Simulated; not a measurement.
## Electronic structure of AlN in real space

```xyz
8
Lattice="0.0000 -4.0110 0.0000 0.0000 0.0000 -4.0110 4.0110 0.0000 0.0000" Properties=species:S:1:pos:R:3 pbc="T T T"
Al    3.0085   -1.0065    0.0000
Al    3.0085   -3.0121   -2.0055
Al    1.0025   -3.0045    0.0000
Al    1.0025   -0.9990   -2.0055
N     0.9880   -1.0206    0.0000
N     0.9880   -3.0261   -2.0055
N     3.0231   -2.9905    0.0000
N     3.0231   -0.9850   -2.0055
```

Space group C2/m; a cell that goes back to a database of computed crystals (as listed there, or changed since), not necessarily the ambient phase; not relaxed (largest force 0.5 eV/Å).

Theory: DFT LDA, scalar-relativistic, plane waves, PAW.

In a PAW calculation such maps are meaningful between the atoms, not at the nuclei.

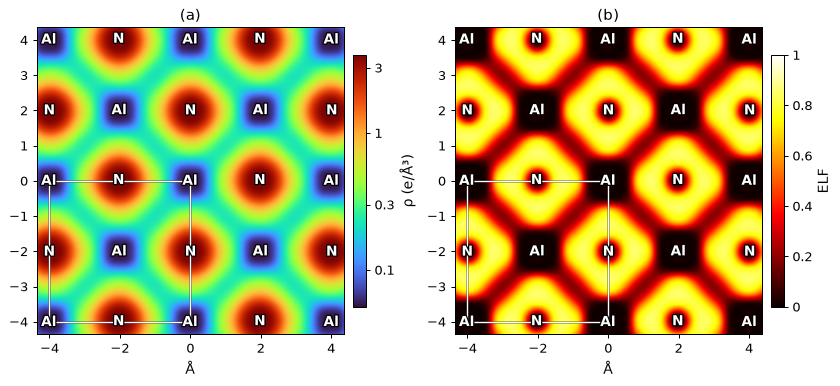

Figure 1. (a) valence charge density (pseudo); (b) electron localisation function on the (010) plane of the conventional cell.

What does the map show?

Answer.
- The section cuts through Al and N sites.
- Al–N (1.99 Å): ρ is about 0.56 e/Å³ halfway; the ELF peaks at about 0.85 in the valence shell of N, 0.8 Å from its nucleus, and is about 0.80 at the midpoint.
- Al–N (2.02 Å): ρ is about 0.53 e/Å³ halfway; the ELF peaks at about 0.85 in the valence shell of N, 0.8 Å from its nucleus, and is about 0.80 at the midpoint.
- Between the atoms the lowest density in this plane is 0.21 e/Å³.

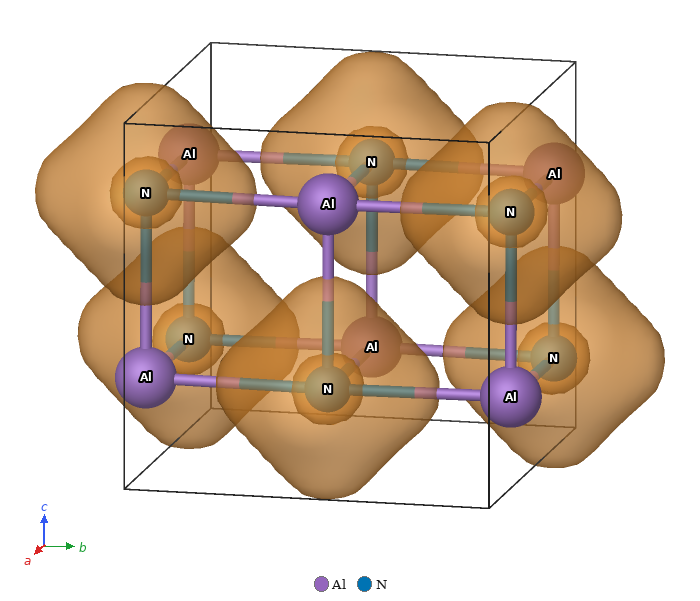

Figure 2. Isosurface of the ELF at 0.6 (orange), seen slightly off an axis. Core shells and regions of very low density are left out. Sticks mark near contacts.

Describe the localisation domains.

Answer. The ELF exceeds this value in four regions on N in which the atom's valence shell and bonds are merged, counted in one cell of 8 atoms. Any copies at cell faces, edges or corners count once.


Al–N (1.98 Å): the ELF peaks at about 0.85 in the valence shell of N, 0.8 Å from its nucleus, and is about 0.80 at the midpoint. Al–N (2.03 Å): the ELF peaks at about 0.85 in the valence shell of N, 0.8 Å from its nucleus, and is about 0.80 at the midpoint.

Metal or insulator at this level of theory?

Answer. It is gapped, with a Kohn–Sham gap of 4.7 eV at the computed k-points (the band edges may lie off the mesh, which would make the gap smaller).

The LDA single point behind this (4 atoms in its input) took 8.7 s of wall time on one thread of Arm Neoverse N1, with a peak memory of 0.37 GiB. The command was `dft run input.yaml --threads 1 --pin off --max-ram 2048MiB --backend cpu --events-out ev --progress --plain --runs-dir out`. The host was shared with other jobs. The program was a development build.
